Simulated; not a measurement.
# MnSi₃₀ (cell with a defect): what the fields show

The calculation's input:

```
crystal:
  lattice:
    - [-5.4700936587, 5.4700936587, -5.4700936587]
    - [5.4700936587, 5.4700936587, 5.4700936587]
    - [5.4700936587, -5.4700936587, -5.4700936587]
  atoms:
    - { symbol: Mn, position: [0.25, 0.25, 0.75], spin: 4.0 }
    - { symbol: Si, position: [0.0, 0.5, 0.75] }
    - { symbol: Si, position: [0.5, 0.25, 0.5] }
    - { symbol: Si, position: [0.75, 0.75, 0.75] }
    - { symbol: Si, position: [0.25, 0.5, 0.5] }
    - { symbol: Si, position: [0.5, 0.0, 0.75] }
    - { symbol: Si, position: [0.0, 0.75, 0.5] }
    - { symbol: Si, position: [0.75, 0.25, 0.25] }
    - { symbol: Si, position: [0.5, 0.5, 0.25] }
    - { symbol: Si, position: [0.75, 0.0, 0.5] }
    - { symbol: Si, position: [0.0, 0.25, 0.0] }
    - { symbol: Si, position: [0.25, 0.75, 0.25] }
    - { symbol: Si, position: [0.0, 0.0, 0.25] }
    - { symbol: Si, position: [0.75, 0.5, 0.0] }
    - { symbol: Si, position: [0.5, 0.75, 0.0] }
    - { symbol: Si, position: [0.25, 0.0, 0.0] }
    - { symbol: Si, position: [0.25, 0.25, 0.5] }
    - { symbol: Si, position: [0.0, 0.5, 0.5] }
    - { symbol: Si, position: [0.5, 0.25, 0.25] }
    - { symbol: Si, position: [0.75, 0.75, 0.5] }
    - { symbol: Si, position: [0.25, 0.5, 0.25] }
    - { symbol: Si, position: [0.5, 0.0, 0.5] }
    - { symbol: Si, position: [0.0, 0.75, 0.25] }
    - { symbol: Si, position: [0.75, 0.25, 0.0] }
    - { symbol: Si, position: [0.75, 0.0, 0.25] }
    - { symbol: Si, position: [0.0, 0.25, 0.75] }
    - { symbol: Si, position: [0.25, 0.75, 0.0] }
    - { symbol: Si, position: [0.0, 0.0, 0.0] }
    - { symbol: Si, position: [0.75, 0.5, 0.75] }
    - { symbol: Si, position: [0.5, 0.75, 0.75] }
    - { symbol: Si, position: [0.25, 0.0, 0.75] }
basis:
  ecutwfc: 420
  xc_grid: 2
kpoints:
  mp_grid: { grid: [2, 2, 2], shift: [0.5, 0.5, 0.5] }
hamiltonian:
  xc: pbe
scf:
  occupations: { method: gaussian, width: 0.02 }
output:
  forces: true
  stress: false
  eigenvalues: true
  populations: true
  write_density: true
  write_potential: true
  elf: true
  volumetric_format: npy
magnetization:
  spin_polarized: true
relax:
  adjacent_minimum: "off"
  f_tol: 0.02
  max_steps: 60
```

Launched as:

```sh
dft run input.yaml --threads 4 --pin off --max-ram 8192MiB --backend cpu --events-out ev --progress --plain --runs-dir out
```

The fields are those of the relaxed geometry.

Spin-polarised.

All numbers below come from an electronic-structure code, DFT PBE, scalar-relativistic, plane waves, PAW.

The density is the valence pseudo-density of a PAW calculation; it isn't the true density close to the nuclei.

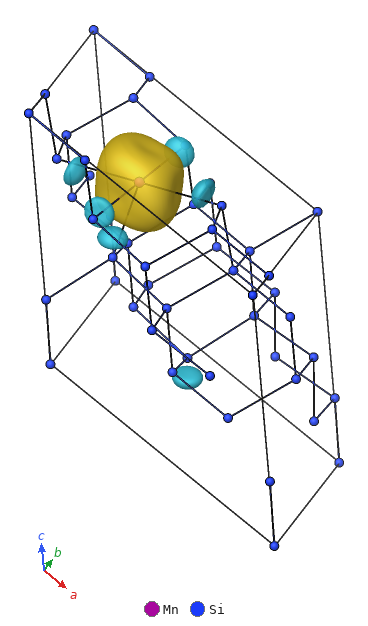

Figure 1. Isosurfaces of the spin density at +0.02 (yellow) and −0.02 e/Å³ (cyan), seen slightly off an axis. Sticks mark near contacts.

**Where is the spin, and how is it ordered?**

The largest spin moments sit on Mn: +3.4 μB in one cell of 31 atoms: a single local moment. The cell of the calculation (31 atoms) carries 3.5 μB of net spin moment.

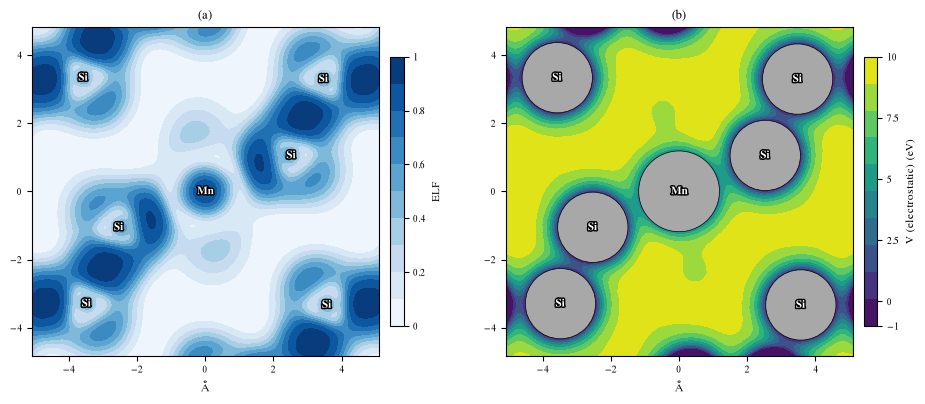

Figure 2. (a) electron localisation function; (b) electrostatic potential (local pseudopotential plus Hartree) felt by an electron on the (101̄) plane of the calculation cell. Grey discs cover the atomic cores in the potential map.

**Interpret the plot.**

The section cuts through Mn and Si sites. Mn–Si (2.74 Å): the ELF peaks at about 0.90 in the valence shell of Si, 1.0 Å from its nucleus, and is about 0.70 at the midpoint. Si–Si (2.43 Å): the ELF peaks at about 0.95 between the atoms. The features right at Mn lie inside the PAW spheres, where the map follows smoothed inner orbitals and isn't to be read closely. Outside the cores the potential energy rises away from the atoms and is highest about 2.4 Å from the nearest atoms; its zero is arbitrary.

**Does the calculation make it a metal, or give it a gap?**

It is metallic or semimetallic at this level of theory: no gap opens.

Time and hardware: a run of the PBE relaxation behind this (31 atoms in its input) took 1.8 min on 4 threads of Arm Neoverse V2, with a peak memory of 1.6 GiB. The host was shared, and the program was a development build.
